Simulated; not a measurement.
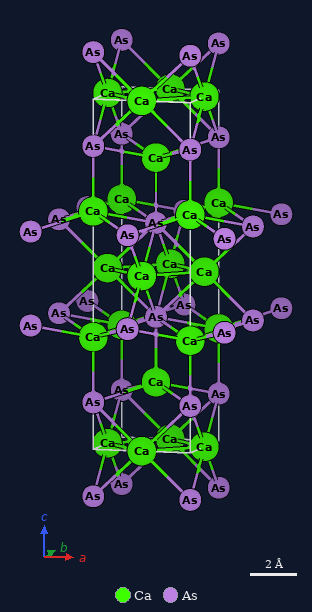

This is crystalline Ca2As (set up in I4/mmm). Style: ball-and-stick. Shown: the cell of the calculation, slightly off an axis.

These are results of DFT PBEsol, scalar-relativistic, plane waves, PAW, not measurements. Settings: plane-wave cutoff 420 eV; k-point mesh 8 × 8 × 4; occupations gaussian; smearing width 0.1 eV; no spin polarisation.

The variant: Biaxial strain in the a–b plane, −1.5 %, is applied. The c axis and the atoms are relaxed.

Input
```yaml
crystal:
  lattice:
    - [4.4230870914, 0.0, 0.0]
    - [0.0, 4.4230870914, 0.0]
    - [0.0, 0.0, 15.8337519443]
  atoms:
    - { symbol: Ca, position: [0.0, 0.5, 0.0] }
    - { symbol: Ca, position: [0.5, 0.0, 0.0] }
    - { symbol: Ca, position: [0.0, 0.0, 0.3205865995] }
    - { symbol: Ca, position: [0.5, 0.5, 0.1794134005] }
    - { symbol: Ca, position: [0.5, 0.0, 0.5] }
    - { symbol: Ca, position: [0.0, 0.5, 0.5] }
    - { symbol: Ca, position: [0.5, 0.5, 0.8205865995] }
    - { symbol: Ca, position: [0.0, 0.0, 0.6794134005] }
    - { symbol: As, position: [0.0, 0.0, 0.1340920092] }
    - { symbol: As, position: [0.5, 0.5, 0.3659079908] }
    - { symbol: As, position: [0.5, 0.5, 0.6340920092] }
    - { symbol: As, position: [0.0, 0.0, 0.8659079908] }
basis:
  ecutwfc: 420
kpoints:
  mp_grid: { grid: [8, 8, 4] }
hamiltonian:
  xc: pbesol
scf:
  occupations: { method: gaussian, width: 0.1 }
output:
  forces: true
  stress: true
  eigenvalues: true
relax:
  adjacent_minimum: "off"
  f_tol: 0.008
  max_steps: 40
  cell: { stress_tol: 0.015, fix: [a, b, gamma] }
```

Command:
```bash
dft run input.yaml --threads 1 --pin off --max-ram 2560MiB --backend cpu --events-out ev --progress --plain --runs-dir out
```

### What does the calculation give for the changed structure?

Energy change: +2.9 meV per atom. The pressure goes from 0.0 to 0.8 GPa. The principal stresses (compression positive) are 0.0 GPa along c and 1.3 GPa across it. Both are metals. The drawn cell changes as follows: a = b 4.490 → 4.423 Å (−1.5 %), c 15.693 → 15.774 Å (+0.5 %); the volume changes by −2.5 %. No atom moves by more than 0.005 Å relative to the cell. Near-neighbour distances before and after: Ca–Ca 3.175 → 3.128 Å, As–Ca 3.254 → 3.207 Å, As–Ca 3.077 → 3.063 Å, As–Ca 2.927 → 2.937 Å. The space group stays I4/mmm (No. 139).

The changed structure in the same view:

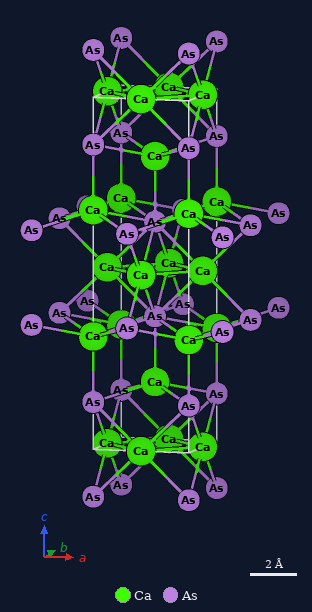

Wall-clock times with 12 atoms in the input, where recorded: PBEsol single point, 70 s; PBEsol cell relaxation, 3.8 min. They ran on one thread of AMD EPYC 7R32 (Zen 2). Each time covers all that its run computed. The hosts were shared, so the times are rough. The program was a development build.
